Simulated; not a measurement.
Here is a crystal structure:

```cif
data_structure
_symmetry_space_group_name_H-M 'P 4/m m m'
_symmetry_Int_Tables_number 123
_cell_length_a 3.0609
_cell_length_b 3.0609
_cell_length_c 3.4173
_cell_angle_alpha 90.000
_cell_angle_beta 90.000
_cell_angle_gamma 90.000
_cell_volume 32.02
loop_
_atom_site_label
_atom_site_type_symbol
_atom_site_symmetry_multiplicity
_atom_site_Wyckoff_symbol
_atom_site_fract_x
_atom_site_fract_y
_atom_site_fract_z
_atom_site_occupancy
Ta1 Ta 1 d 0.50000 0.50000 0.50000 1
Ru1 Ru 1 a 0.00000 0.00000 0.00000 1
```

> What does this file describe?

Chemical formula TaRu. The atoms follow space group P4/mmm (No. 123); the Bravais lattice is primitive tetragonal. There are 2 atoms in the cell: 1 Ta, 1 Ru. The neighbours of Ta are eight Ru and four Ta (2.76 Å to Ru, 3.06 Å to Ta). Each Ru atom is coordinated by eight Ta and four Ru (2.76 Å to Ta, 3.06 Å to Ru). Not all metal-metal contacts are counted. The bonds build a three-dimensional framework.

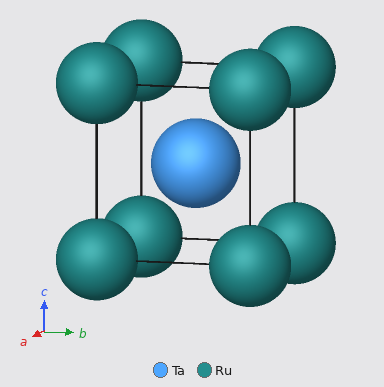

Spheres-only representation of a periodic structure, projected slightly off an axis. The wireframe shows the conventional unit cell. Colours: tantalum blue, ruthenium teal.

The structure comes from a structure as deposited in the Crystallography Open Database. What is shown is the relaxed result from DFT PBE, scalar-relativistic, plane waves, PAW.

A run of the PBE cell relaxation behind this (2 atoms in its input) took 27 s of wall time on one thread of Intel Xeon 6975P-C (Granite Rapids), with a peak memory of 0.46 GiB. Launch command: `dft run input.yaml --threads 1 --pin off --max-ram 3072MiB --backend cpu --events-out ev --progress --plain --runs-dir out`. The host was shared, and the program was a development build.
